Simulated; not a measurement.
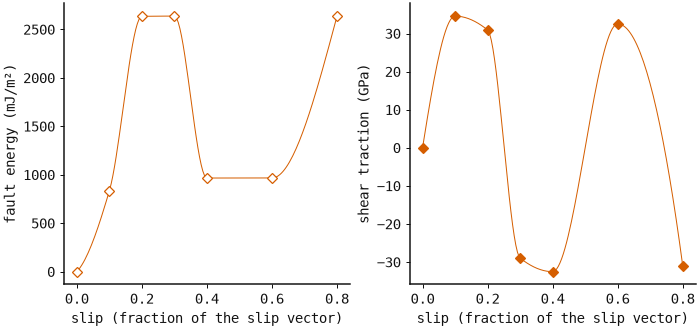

The figure shows the fault energy and shear traction against slip for Si₂Mo, space group P6_222 (No. 180).

The given structure:
```
CELL_PARAMETERS angstrom
-4.58398 0.00000 0.00000
2.29199 -3.96984 0.00000
0.00000 0.00000 13.15368
ATOMIC_POSITIONS crystal
Si 0.83614 0.16386 0.25002
Si 0.83614 0.16386 0.75002
Si 0.67228 0.83614 0.91668
Si 0.67228 0.83614 0.41668
Si 0.16386 0.32772 0.08335
Si 0.16386 0.32772 0.58335
Si 0.16386 0.83614 0.25002
Si 0.16386 0.83614 0.75002
Si 0.32772 0.16386 0.91668
Si 0.32772 0.16386 0.41668
Si 0.83614 0.67228 0.08335
Si 0.83614 0.67228 0.58335
Mo 0.50000 0.00000 0.08335
Mo 0.50000 0.00000 0.58335
Mo 0.00000 0.50000 0.91668
Mo 0.00000 0.50000 0.41668
Mo 0.50000 0.50000 0.25002
Mo 0.50000 0.50000 0.75002
```

Calculation: rigid slide of a crystal across a plane by tilting cell vector c, one fault a cell, unrelaxed, by plane-wave density functional theory with PAW datasets, free energies less that of the undisturbed cell; scalar-relativistic. Level: r2SCAN, no spin polarisation.

wave cutoff 500 eV; k mesh 8×8×3; occupations Gaussian; smearing width 0.03 eV; k shift (0, 0, 0) (mesh steps); start relaxed; height of the cut 0 (fraction of cell vector c); slip vector (1, 0) (multiples of cell vectors a and b).

The points at slip 0.6 and 0.8 follow from computed ones by symmetry.

How high is the barrier to slip, and is there a metastable fault?

Answer. The highest fault energy among the points, a lower bound to the barrier to rigid slip along this vector, is 2640 mJ/m² at slip 0.3; a local minimum shows at slip 0.5 or so, which may mark a metastable fault.

How does the shear traction vary with slip?

Answer. It goes from 0.00 GPa at slip 0.0 to −30.94 GPa at 0.8, not monotonically, with a high of 34.58 GPa at 0.1 and a low of −32.52 GPa at 0.4.

Note: narrow smearing for a metal; odd k mesh can miss points on the zone edge.

Run times: 5 of the runs behind this (r2SCAN single point; inputs of 18 atoms) took 40 s to 3.8 min of wall time each (median 2.8 min), on 2 threads of Intel Xeon Platinum 8259CL (Skylake/Cascade Lake). Launch command: `dft run input.yaml --threads 2 --pin off --max-ram 5120MiB --backend cpu --events-out ev --progress --plain --runs-dir out`. The hosts were shared with other jobs. The program was a development build.
